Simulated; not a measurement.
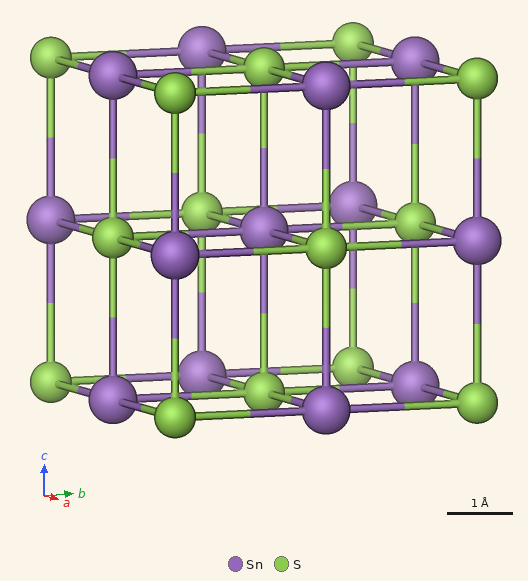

Normal modes of solid SnS relaxed at 50 GPa, space group Fm-3m (No. 225), at the zone centre. The picture is a ball-and-stick view of the conventional cell (4 times the calculation's cell), seen slightly off an axis. Lengths and directions refer to the drawn axes.

Method: DFT PBE, scalar-relativistic, plane waves, PAW.

Input
```yaml
crystal:
  lattice:
    - [0.0, 2.5499630163, 2.5499630163]
    - [2.5499630163, 0.0, 2.5499630163]
    - [2.5499630163, 2.5499630163, 0.0]
  atoms:
    - { symbol: Sn, position: [0.5, 0.5, 0.5] }
    - { symbol: S, position: [0.0, 0.0, 0.0] }
basis:
  ecutwfc: 420
kpoints:
  mp_grid: { grid: [14, 14, 14] }
hamiltonian:
  xc: pbe
scf:
  occupations: { method: fermi_dirac, width: 0.15 }
output:
  eigenvalues: true
phonons:
  method: dfpt
  eigenvectors: true
```

Launched with:
```bash
dft run input.yaml --threads 1 --pin off --max-ram 3072MiB --backend cpu --events-out ev --progress --plain --runs-dir out
```

The frequencies depend somewhat on the k-mesh and the smearing.

Q: Give the spectrum at this point.

A: The calculation's cell holds 2 atoms, so there are 3 optical modes, in 1 level. The optical modes span T₁u. No level is unstable.

```json
{"level": "1", "symmetry": "T₁u", "frequency (cm⁻¹)": "266", "activity": "infrared-active"}
```

In this calculation the crystal has no gap, so free carriers would screen its infrared response.

The modes drawn as arrows (one member of each degenerate set):

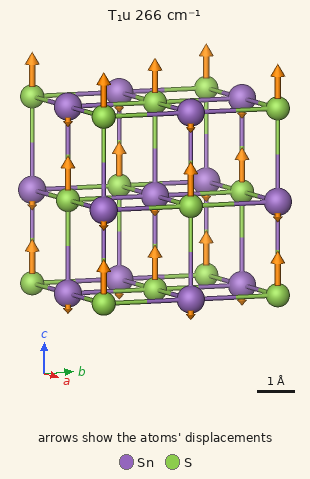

Cost: the PBE phonon run behind this took 34 s of wall time on one thread of Arm Neoverse V1, with a peak memory of 0.64 GiB. The host was shared with other jobs. The program was a development build.
